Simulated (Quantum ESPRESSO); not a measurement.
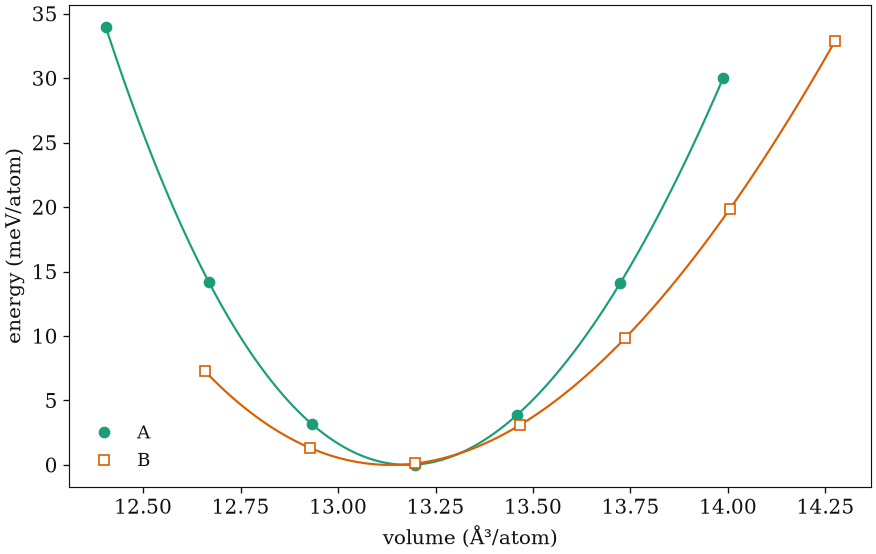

The figure compares two calculations of the energy against volume, each curve from its own zero. The first is for AlRh, space group Pm-3m (No. 221).

The cell holds 2 atoms.

How it was computed, with Quantum ESPRESSO 7.5: plane-wave DFT, no spin polarisation; energies at scaled volumes of the given cell, shape and fractions fixed, counted from the fit's minimum, third-order Birch-Murnaghan fit. Level: r2SCAN.

```csv
setting,value
k mesh,7×7×7
occupations,Fermi–Dirac
smearing width,0.05 eV
potentials,SG15 PBE 1.2
wave cutoff,1020 eV
density cutoff,4082 eV
```

In the second, Rh is replaced by Cu on all its sites, which gives AlCu in the same structure. The second calculation uses wave cutoff 1197.301 eV.

Which of A and B is the second calculation, and what did the change do?

Answer. B. The equilibrium volume hardly changes (13.18 and 13.14 Å³/atom) and the bulk modulus falls from 215 to 125 GPa (−42 %).

For both, limits of the calculation: coarse mesh; potentials made for another functional.

V0 and the bulk modulus come from third-order Birch–Murnaghan fits.

Timing: of two timed runs behind this (r2SCAN equation of state; inputs of 2 atoms), the shorter needed 11 min of wall time and the longer 12 min, on 2 MPI ranks of Arm Neoverse V1 or Intel Xeon 6975P-C (Granite Rapids). Launch command: `OMP_NUM_THREADS=1 mpirun -n 2 pw.x -nk 2 -in pw.in > pw.out`. The hosts were shared with other jobs.
